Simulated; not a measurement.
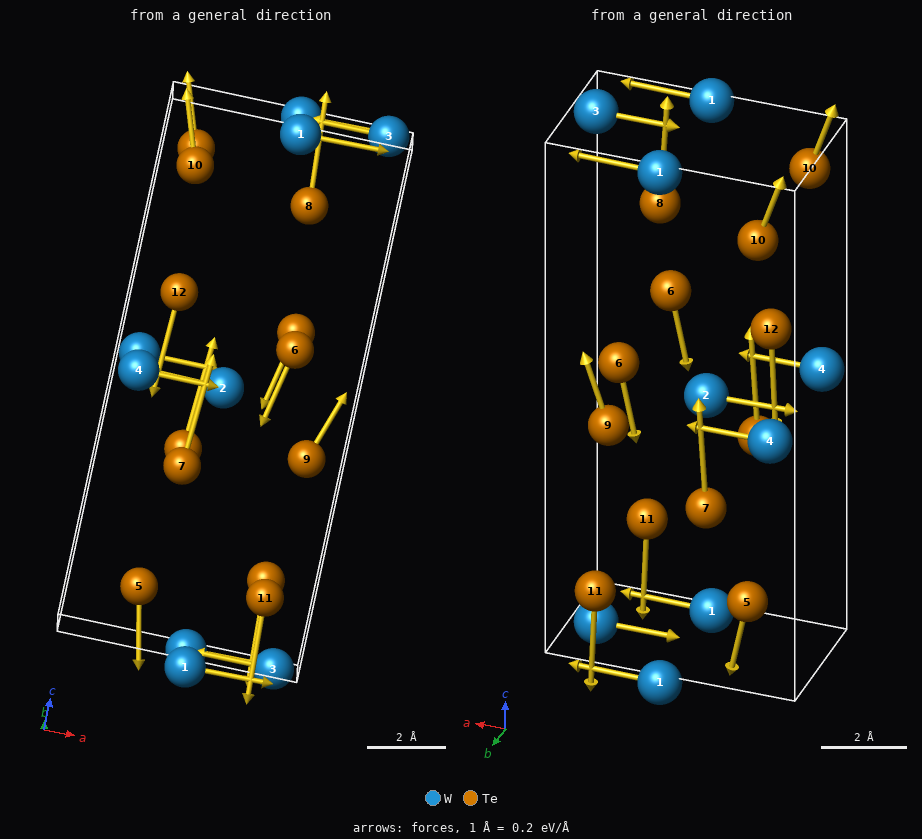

View from two general directions, drawn as a spheres-only model. The lines enclose the simulation cell; boundary atoms appear with their images. The arrows are the computed forces on the atoms.

System: Te$_{2}$W. Computational set-up: DFT, PAW plane waves, r2SCAN, plane waves to 500 eV, a 4×7×2 grid in reciprocal space, Fermi-Dirac smearing of 0.013 eV, no spin polarisation.

Question: Do the forces show a relaxed structure?

Answer: No. The atoms still feel forces of up to about 0.51 eV/Å, far above a usual threshold of 0.01 to 0.03 eV/Å.

Shown is a structure as deposited in the Crystallography Open Database, scaled to 102.3 % of the listed volume, as it stood before any relaxation. It was run through an electronic-structure code as a DFT input.

Time and hardware: the run behind this (12 atoms in its input) needed 4.5 min of wall time on one thread (processor not recorded). The program was a development build.
